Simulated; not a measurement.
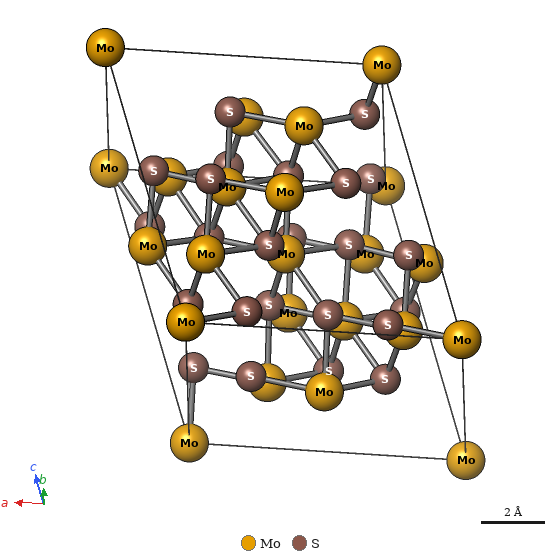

The figure gives a ball-and-stick picture of the atoms, viewed from a general direction. Atoms at the boundary of the supercell (the box) are drawn once for each face, edge or corner they touch. The host is MoS₂, in a cell of 36 sites, and the cell carries a charge of +2.

> Identify the point defect.

An interstitial molybdenum atom. It is bonded to six S in a trigonal prismatic arrangement at about 2.5 Å. Some metal-metal contacts may not be counted.

The calculation used an electronic-structure code, DFT PBE+D3(BJ), scalar-relativistic, plane waves, PAW, with a cutoff energy of 420 eV, a 2×2×2 grid in reciprocal space, Gaussian smearing of 0.01 eV, collinear spins.

> Is there a net moment in the defective cell?

Yes, a net moment of 2.0 μB per cell in this solution.

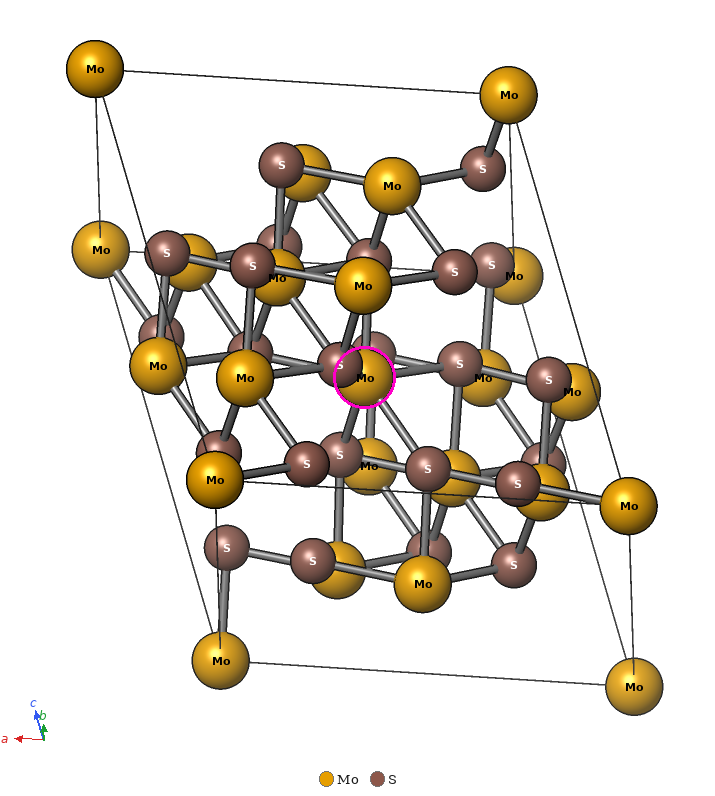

The same cell with a ring at the defect's site.

The atoms were relaxed in the host's cell with DFT PBE+D3(BJ), scalar-relativistic, plane waves, PAW.

Run time: the PBE+D3(BJ) relaxation behind this (37 atoms in its input) needed 44 s on 4 threads of Intel Xeon Platinum 8488C (Sapphire Rapids), with a peak memory of 2.8 GiB. The machine was shared, and the program was a development build.
